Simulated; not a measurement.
A structure file:

```
Zn Se
1.0
     4.00760    0.00000    0.00000
     0.00000    4.00760    0.00000
     0.00000    0.00000    5.66760
Zn Se
2 2
Direct
  0.00000 0.50000 0.77647
  0.50000 0.00000 0.27647
  0.00000 0.00000 0.00000
  0.50000 0.50000 0.50000
```

> Say what kind of structure these coordinates give.

Chemical formula ZnSe. The space group is Imm2 (No. 44); the lattice is body-centred orthorhombic. One cell contains 2 Zn, 2 Se, 4 atoms in all. About every Zn there are four Se in a distorted tetrahedral arrangement at 2.37 to 2.54 Å. Each Se has four Zn in a distorted tetrahedral arrangement at 2.37 to 2.54 Å. The bonds build a three-dimensional framework.

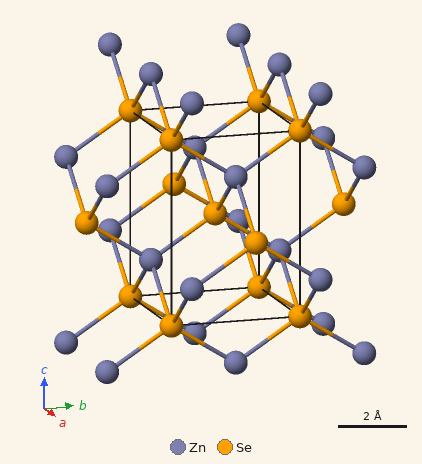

Structure drawing (ball-and-stick), viewed slightly off an axis. The conventional unit cell is drawn as a box. Periodic images bonded to atoms of the box are shown as well. Colours: zinc blue, selenium orange.

Its origin is a structure as deposited in the Crystallography Open Database. The cell was then strained or its atoms displaced on purpose. The program was used for an electronic-structure calculation on it.

At this level of theory the cell isn't at rest (force components up to 0.8 eV/Å), so its distances can differ from those at equilibrium, the more so the softer the solid.

The PBE single point behind this (2 atoms in its input) needed 4.7 s of wall time on one thread (processor not recorded). Launch command: `dft run input.yaml --threads 1 --pin off --max-ram 1331MiB --backend cpu --events-out ev --progress --plain --runs-dir out`. The program was a development build.
